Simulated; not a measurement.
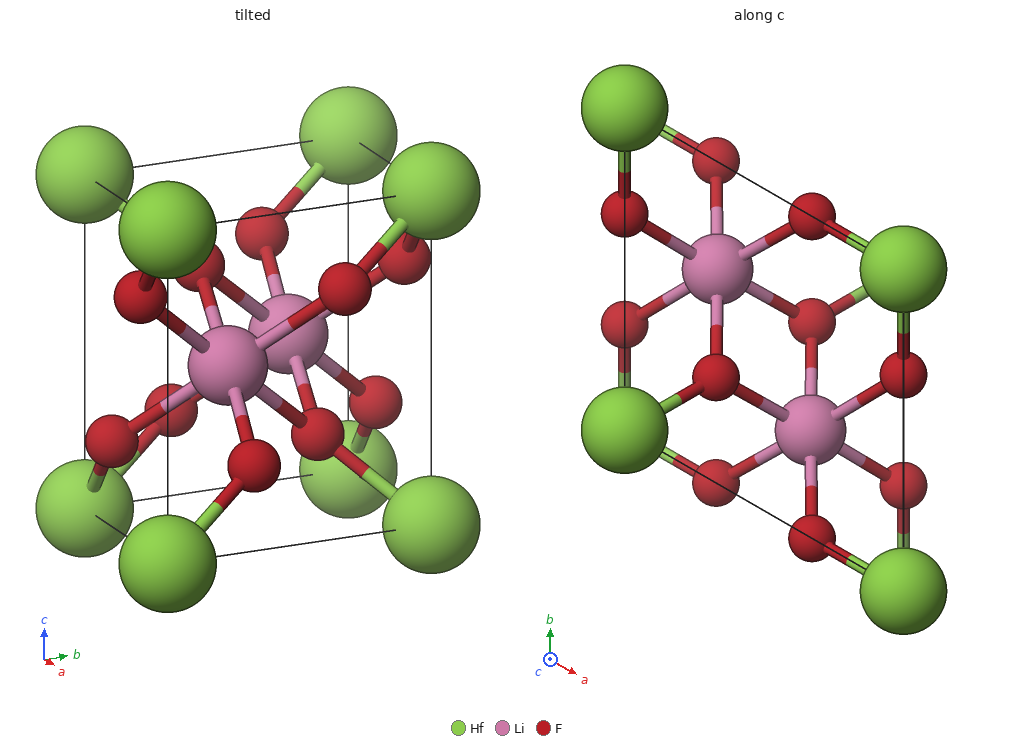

The structure above is drawn in ball-and-stick style and viewed slightly off an axis and along the c axis. Thin lines show the conventional unit cell, with boundary atoms drawn in all their periodic places. Cell: a = 4.96 Å, b = 4.96 Å, c = 4.63 Å, α = 90.00°, β = 90.00°, γ = 120.00°.

Shown is a measured structure from the Crystallography Open Database, scaled to 99.1 % of the listed volume, as it stood before any relaxation. It was the input of a calculation with the program.

Characterise what is shown.

Formula: Li2HfF6. It belongs to space group P-31m (No. 162) and has a primitive hexagonal lattice. In the cell are 2 Li, 1 Hf, 6 F, which makes 1 formula unit. The coordination shell of Hf holds six F in an octahedral arrangement at about 2.0 Å. About every Li there are six F in an octahedral arrangement at about 2.0 Å. Each F atom is coordinated by two Li and one Hf (about 2.0 Å to Li, 2.0 Å to Hf). With all bonds counted the structure is a three-dimensional framework. Leaving out the bonds to Li, what remains is separate HfF6 groups.

Level of theory and settings: unnamed code, DFT, PAW plane waves, r2SCAN, plane-wave cutoff 500 eV, a 6×6×6 k-point grid, Fermi-Dirac smearing of 0.1 eV, no spin polarisation.

What is the band gap, if any?

An insulator at this level, with a gap of 8.33 eV on the k-mesh.

What net charge does each kind of atom have (Bader)?

Li +0.92 e; Hf +2.93 e; F -0.80 e.

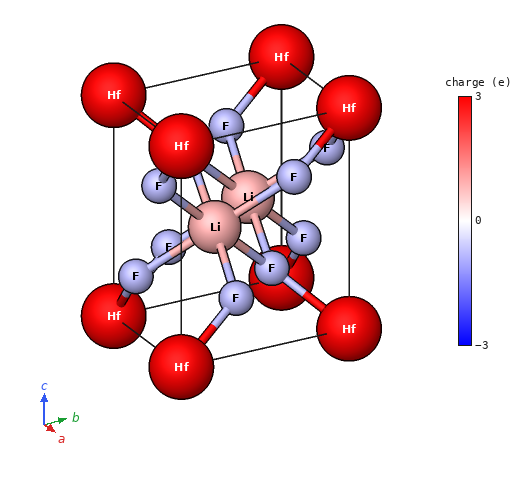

The atoms coloured by those charges. The run's cell of 9 atoms is drawn.

Has the structure come to rest?

No. The largest force is 0.06 eV/Å, on F. The pressure is -0.3 GPa, so the cell would contract.

The run behind this (9 atoms in its input) needed 99 s (wall time) on one thread (processor not recorded). The program was a development build.
